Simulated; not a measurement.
A periodic structure is given below.

```
CELL_PARAMETERS angstrom
4.32987 0.00000 0.00000
0.00000 4.32987 0.00000
0.00000 0.00000 4.32987
ATOMIC_POSITIONS crystal
Mg 0.00000 0.00000 0.00000
O 0.50000 0.00000 0.00000
Mg 0.00000 0.50000 0.50000
O 0.50000 0.50000 0.50000
Mg 0.50000 0.00000 0.50000
O 0.00000 0.00000 0.50000
Mg 0.50000 0.50000 0.00000
O 0.00000 0.50000 0.00000
```

> What would you see if this were drawn?

The structure is one of MgO. The lattice is face-centred cubic and the space group Fm-3m (No. 225). The prototype is rock salt (NaCl type). One cell contains 4 Mg, 4 O, 8 atoms in all. Mg bonds to six O in an octahedral arrangement at 2.16 Å. The neighbours of O are six Mg in an octahedral arrangement at 2.16 Å. The bonds build a three-dimensional framework.

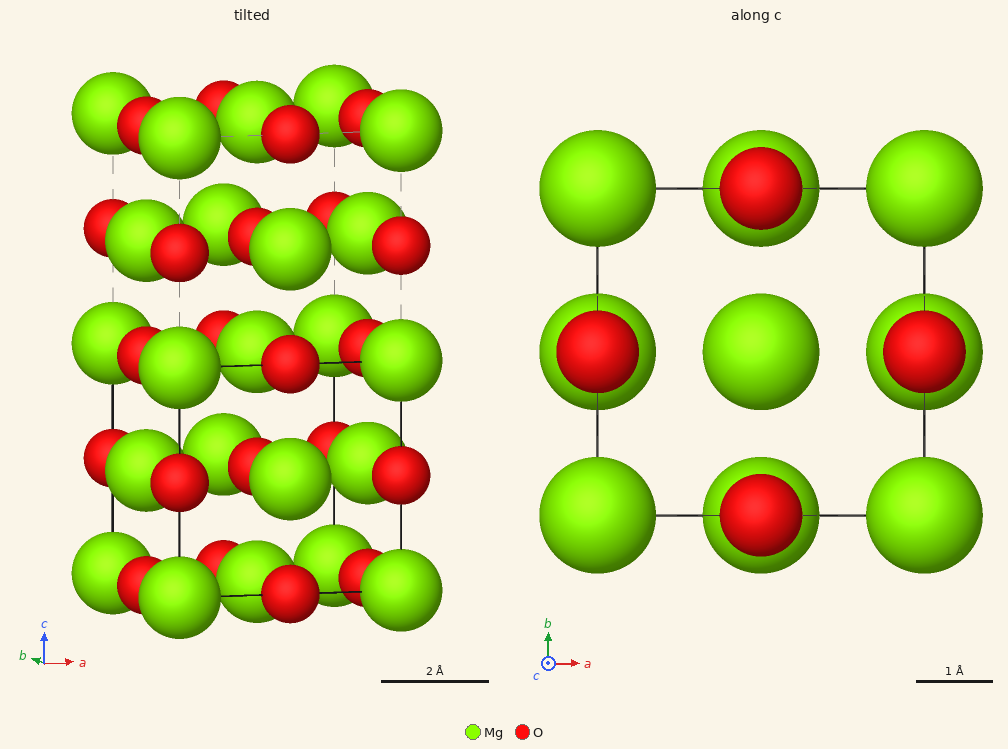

Shown here is a spheres-only view of the crystal, taken slightly off an axis and along the c axis. Shown are 1×1×2 repeats of the conventional unit cell, one of them outlined in solid lines. Colours: magnesium green, oxygen red.

Starting structure: a measured structure from the Crystallography Open Database. The cell was then strained or its atoms displaced on purpose. It was the input of a calculation with the program.

At this level of theory the cell isn't at rest (stretched, at -11 GPa), so its distances can differ from those at equilibrium, the more so the softer the solid.

Run time: the PBEsol single point behind this (2 atoms in its input) took 1.8 s of wall time on one thread (processor not recorded). Launch command: `dft run input.yaml --threads 1 --pin off --max-ram 1331MiB --backend cpu --events-out ev --progress --plain --runs-dir out`. The program was a development build.
